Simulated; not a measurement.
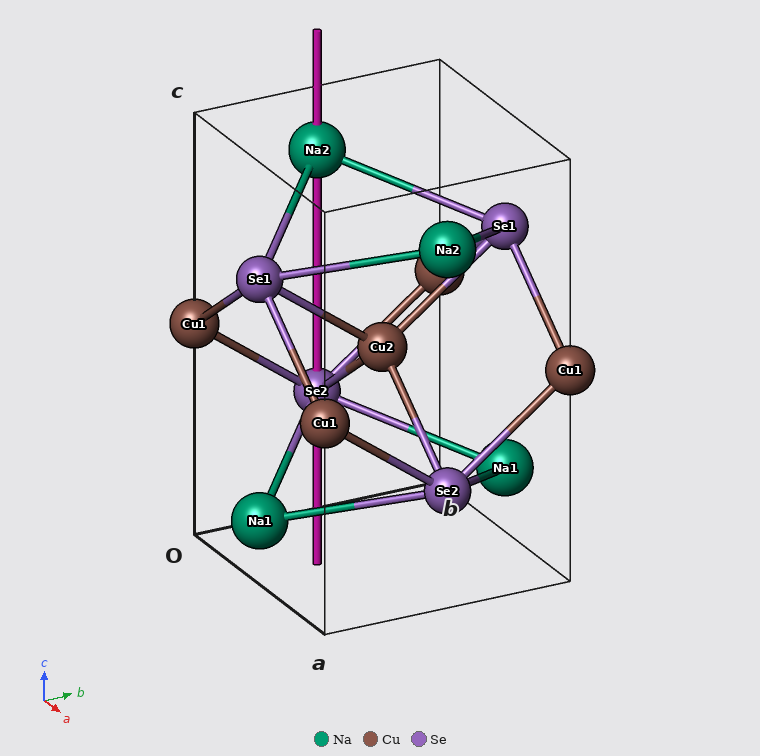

Crystal: NaCuSe, a calculation's input that goes back to an entry of the Crystallography Open Database (an earlier step may have relaxed or displaced it). The coloured rod is the axis of a symmetry operation of the crystal. All values are computed from the atomic coordinates in the standard setting (tolerance 0.002 Å).

a = 4.100 Å, b = 4.100 Å, c = 6.820 Å, α = 90.00°, β = 90.00°, γ = 90.00°.

```tsv
atom	x	y	z
Na1	0.5000	0.0000	0.1510
Na2	0.0000	0.5000	0.8490
Cu1	0.0000	0.0000	0.5000
Cu2	0.5000	0.5000	0.5000
Se1	0.5000	0.0000	0.7230
Se2	0.0000	0.5000	0.2770
```

Take the operation x, y, z → y−1/2, −x+1/2, z.

What kind of operation is it, and where does it lie?

Answer. It is a 4-fold rotation, about the line along [0 0 1] through (0, 1/2, 1/2).

Onto which atom does it carry each atom (up to whole multiples of a, b and c)?

Answer. Na1 → Na1, Na2 → Na2, Cu1 → Cu2, Cu2 → Cu1, Se1 → Se1, Se2 → Se2.

What is the crystal's space group?

Answer. P4/nmm, No. 129, origin choice 1.

Cost: the run behind this (6 atoms in its input) needed 1.7 min of wall time on 2 threads (processor not recorded). The program was a development build.
